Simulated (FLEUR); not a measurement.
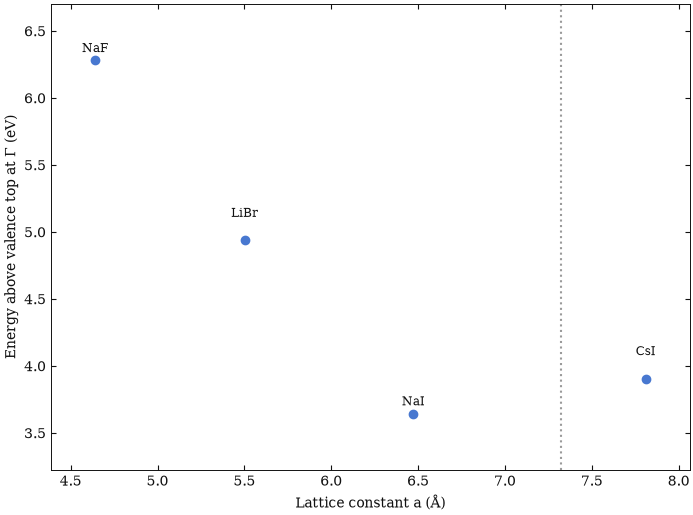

Lowest conduction level at Γ, counted from the valence-band top at Γ, for five rocksalt crystals against the lattice constant, each in its database cell. All by FLEUR with PBE, without spin-orbit coupling, no moments; potentials: all-electron.

```csv
compound,a (Å),k mesh,Γ (eV)
NaF,4.640,10×10×10,6.28
LiBr,5.501,8×8×8,4.94
NaI,6.473,7×7×7,3.64
CsI,7.810,6×6×6,3.90
```

**CsBr (a = 7.322 Å, dotted line) is left out. Estimate its value at Γ.**

A straight line through the other values at Γ gives 3.77 eV. The run gives 4.34 eV at Γ, so the line misses by 0.57 eV: a straight line in the lattice constant doesn't capture this level.

**Does the value at Γ follow the lattice constant?**

Loosely: it tends to fall by about 0.7 eV per Å (correlation −0.83). That rests on NaF alone: without it the correlation is −0.58. More than one element changes from compound to compound, so size isn't the only cause. The lowest value is 3.64 eV (NaI) and the highest 6.28 eV (NaF).

LDA, GGA and most meta-GGA functionals understate gaps. Spin-orbit coupling is left out, which matters for Cs, I and Br. The usual form of CsBr is CsCl-type. The usual form of CsI is CsCl-type. The cells aren't all at rest for this functional, so they lie at different pressures.

Timing: 5 timed runs behind this (PBE single point; inputs of 2 atoms) took 31 s to 2.2 min of wall time each (median 54 s), on one thread of Arm Neoverse V1 or Intel Xeon Platinum 8259CL (Skylake/Cascade Lake). Launch command: `inpgen -f crystal.txt -profile fastHighL; fleur_MPI`. The hosts were shared with other jobs, which can slow a run.
